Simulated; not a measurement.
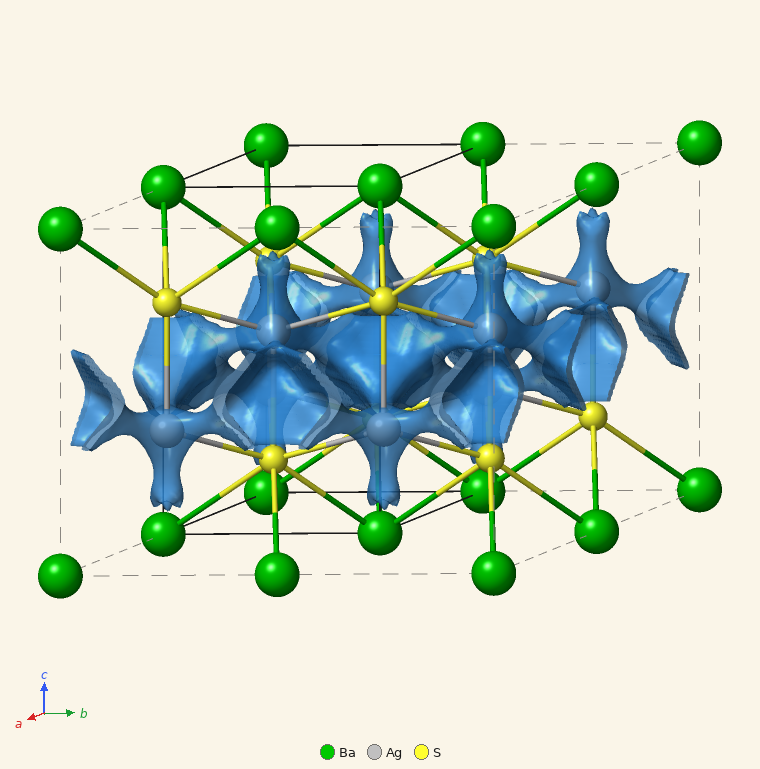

Bond-valence mismatch map for Ag+ in BaAg₂S₂ (P-3m1): the blue surface encloses the points where |V − 1| < 0.1 v.u. (2×2×1 cells, view from a free direction). Pale faces close the region where the drawn box cuts it.

At each point the valence sum V of an Ag+ ion is computed from the anions within 5 Å (s = exp((R0 − d)/b), R0 fitted to published crystal structures with b = 0.37 Å; R0: Ag+–S 2.110 Å). Points too close to the other cations are excluded (2.6 Å from Ba). The other Ag+ ions are ignored. This is an empirical screen for pathways, not an energy calculation.

Origin of the cell: a calculation's input that goes back to an entry of the Crystallography Open Database (an earlier step may have relaxed or displaced it).

```
Ba Ag S
1.0
     4.38600    0.00000    0.00000
    -2.19300    3.79839    0.00000
     0.00000    0.00000    7.19400
Ba Ag S
1 2 2
Direct
  0.00000 0.00000 0.00000
  0.33333 0.66667 0.62250
  0.66667 0.33333 0.37750
  0.33333 0.66667 0.25290
  0.66667 0.33333 0.74710
```

> What pathways for Ag+ does the map suggest at this level (counting the regions that come within 0.6 Å of a Ag site)?

The regions form a two-dimensional network in layers parallel to (001).

> At which mismatch do paths open?

Already below about 0.06 v.u. the regions form a two-dimensional network in layers parallel to (001). No third dimension opens below 0.7 v.u. These are grid estimates, good to about 0.1 v.u.

> What is the valence sum at the Ag sites themselves?

0.86 v.u., against the formal 1.

The calculation behind this (5 atoms in its input) took 17 s of wall time on 2 threads (processor not recorded). The program was a development build.
